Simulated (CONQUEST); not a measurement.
**Re: density-of-states run**

System: Re (Fm-3m, 2 atoms in the cell).
Method: Kohn-Sham DFT of a periodic cell, AM05, PseudoDojo NC PBEsol, no spin polarisation (CONQUEST 1.3).

The structure derives from an entry of the Crystallography Open Database.

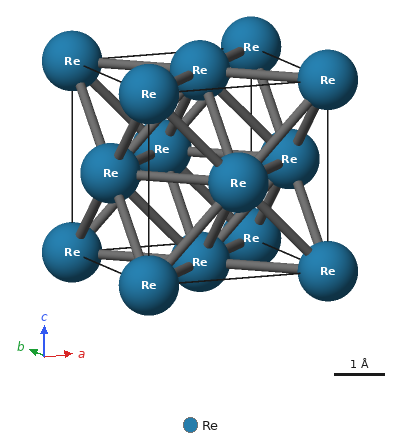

The structure (ball-and-stick view of the cell 2 times as large as that of the calculation, set on its symmetry axes, seen slightly off an axis).

## The input
```
IO.Title Re
IO.Coordinates coords.dat
IO.FractionalAtomicCoords T
IO.Iprint 2
IO.Iprint_init 1
General.NumberOfSpecies 1
General.PseudopotentialType hamann
General.FunctionalType -120135
General.DifferentFunctional T
AtomMove.TypeOfRun static
AtomMove.FullStress T
Grid.GridCutoff 120
DM.SolutionMethod diagon
Diag.MPMesh T
Diag.GammaCentred T
Diag.MPMeshX 7
Diag.MPMeshY 7
Diag.MPMeshZ 5
Diag.kT 0.00183747
minE.SCTolerance 1e-6
SC.MaxIters 100
IO.AtomChargeOutput T
IO.writeDOS T
IO.write_proj_DOS T
%block ChemicalSpeciesLabel
1 186.210 Re
%endblock
```

Run as:
```bash
Conquest, then PostProcessCQ with the Process lines added to Conquest_input
```

## The program's output
```
Simulation cell dimensions:     5.2781 a0 x     5.2781 a0 x     7.4644 a0

      Atomic coordinates (a0)
         Atom         X         Y         Z  Species
            1    0.0000    0.0000    0.0000        1
            2    2.6391    2.6391    3.7322        1

         Monkhorst-Pack mesh:   7 x   7 x   5 gamma-centred
        This calculation includes non-local pseudopotentials,
         with a maximum core radius of      7.58451576

    Job title: Re
    Job to be run: static calculation

    Ground state search:
      Support functions represented with PAO basis
      1:1 PAO to SF mapping
      Non-spin-polarised electrons
      Solving for the K matrix using diagonalisation
      Using Fermi-Dirac smearing

    Integration grid size:     32 x   32 x   40

    Integration grid spacing:  0.165 a0 x 0.165 a0 x 0.187 a0

    Number of species:  1
    --------------------------------------------------------
    |   #  mass (au)  Charge (e)  SF Rad (a0)  NSF  Label  |
    --------------------------------------------------------
    |   1    186.210      15.000        7.838   16  Re     |
    --------------------------------------------------------
          SCF tolerance:                 0.00000100
          SCF iterations:               100

    LibXC version:  6. 2. 2
    Using the GGA functional Armiento & Mattsson 05
    Using the GGA functional Armiento & Mattsson 05

           radial cut-off to be used is taken to be max PAO cut-off radius for this species:    7.584516

           greatest ang. mom. for making density from PAOs:  2
    Minimum blocs/proc is      640. Maximum blocs/proc is      640
    set_atom_dens: In set_atomic_density, electrons :      30.000000000000
 matrix_size & matrix_size_padH =           32          32

    Screened ion int: energy:    -125.985124515897 Ha

    new_SC_potl: Starting.  Tolerance:  0.10000E-05

    PulayMixSC: Starting Pulay mixing, A_up =  0.500 A_dn =  0.500
    PulayMixSC: Spin non-polarised calculation.
          Harris-Foulkes Energy            :      -173.412279311792531 Ha
          GroundState Energy (E-(1/2)TS)   :      -173.412663684115671 Ha
          Free Energy (E-TS)               :      -173.413048056438811 Ha
          DFT Total Energy                 :      -173.383783985328847 Ha
          Total number of electrons        :        30.000000000000167
    PulayMixSC: Pulay iteration     1 residual:              0.30047E-02
          Harris-Foulkes Energy            :      -173.395241680941325 Ha
          GroundState Energy (E-(1/2)TS)   :      -173.395619579963181 Ha
          Free Energy (E-TS)               :      -173.395997478985066 Ha
          DFT Total Energy                 :      -173.393992358235835 Ha
          Total number of electrons        :        30.000014015322858
    PulayMixSC: Pulay iteration     2 residual:              0.76282E-03
          Harris-Foulkes Energy            :      -173.394457751226128 Ha
          GroundState Energy (E-(1/2)TS)   :      -173.394831587580171 Ha
          Free Energy (E-TS)               :      -173.395205423934186 Ha
          DFT Total Energy                 :      -173.394450088820349 Ha
          Total number of electrons        :        30.000023226080849
    PulayMixSC: Pulay iteration     3 residual:              0.16618E-03
          Harris-Foulkes Energy            :      -173.394457049344993 Ha
          GroundState Energy (E-(1/2)TS)   :      -173.394828513743789 Ha
          Free Energy (E-TS)               :      -173.395199978142585 Ha
          DFT Total Energy                 :      -173.394456951487427 Ha
          Total number of electrons        :        30.000026069812922
    PulayMixSC: Pulay iteration     4 residual:              0.90384E-05
          Harris-Foulkes Energy            :      -173.394456431780441 Ha
          GroundState Energy (E-(1/2)TS)   :      -173.394828027471220 Ha
          Free Energy (E-TS)               :      -173.395199623162000 Ha
          DFT Total Energy                 :      -173.394456422256326 Ha
          Total number of electrons        :        30.000027328145329
    PulayMixSC: Pulay iteration     5 residual:              0.38902E-05
          Harris-Foulkes Energy            :      -173.394456342284116 Ha
          GroundState Energy (E-(1/2)TS)   :      -173.394828026066762 Ha
          Free Energy (E-TS)               :      -173.395199709849408 Ha
          DFT Total Energy                 :      -173.394456341906846 Ha
          Total number of electrons        :        30.000028099958964
    PulayMixSC: Pulay iteration     6 residual:              0.52970E-06
    PulayMixSC: Reached SCF tolerance of  0.52970E-06 after      6 iterations
      | Number of electrons      =        30.000028
      |* band energy as 2Tr[K.H] =       -39.512019831010001 Ha
      |  screened ion-ion energy =      -125.985124515897468 Ha
      |  Ha correction           =         1.052210182008141 Ha
      |  XC correction           =        -8.949519705257837 Ha
      | GS Energy as E-(1/2)TS   =      -173.394828026066762 Ha
      | Free Energy as E-TS      =      -173.395199709849408 Ha
      |* Harris-Foulkes energy   =      -173.394456342284116 Ha
      |* DFT total energy        =      -173.394456341906846 Ha
      |  estimated accuracy      =        -0.000000000377270 Ha
    get_E_and_F: Change in energy during last step of electronic optimisation:  0.89496E-07

    BIBLIOGRAPHY: Please consider citing the following references in the conquest.bib file

    CONQUEST:         Bowler2002pt, Miyazaki2004, Nakata2020
    Basis:            Bowler2019
    DM:               Bowler:2006xr
    Pseudopotentials: Hamann2013, Bowler2019
    XC references from LibXC:
      R. Armiento and A. E. Mattsson.,  Phys. Rev. B 72, 085108 (2005)
      R. Armiento and A. E. Mattsson.,  Phys. Rev. B 72, 085108 (2005)

    Warnings written to file Conquest_warnings; please check
```

## File coords.dat
```
    5.2781407220     0.0000000000     0.0000000000
    0.0000000000     5.2781407220     0.0000000000
    0.0000000000     0.0000000000     7.4644181923
2
  0.0000000000   0.0000000000   0.0000000000 1 T T T
  0.5000000000   0.5000000000   0.5000000000 1 T T T
```

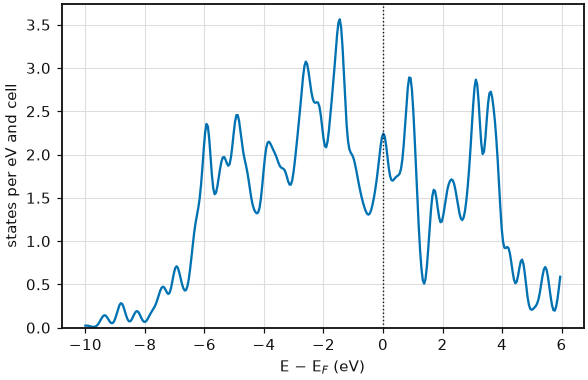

Density of states from the levels on the mesh of the run, whose fine structure reflects that mesh, with energies from the Fermi level of the run. At the top of the window the curve may fall because the computed bands end.

## Summary

| quantity | value |
| --- | --- |
| outcome | converged |
| space group (tolerance 0.01 Å) | Fm-3m (225) |
| electrons treated | 30 |
| free energy | −4718.3238 eV |
| Fermi energy of the self-consistent step | −6.779 eV |
| gap on the k-point mesh | none (metallic) |
| hardware | 1 thread of Intel Xeon (Granite Rapids), 64 GiB of memory available, shared host |
| wall time | 19 s |
| peak memory | 0.4 GiB |

## Notes

Further notes kept with the run: read_and_write: Functional in input file differs to pseudopotential but proceeding: -120135 -116133. Points of doubt noted for this run: potential of other functional; small atomic basis. Spin–orbit coupling is left out, which matters for Re.
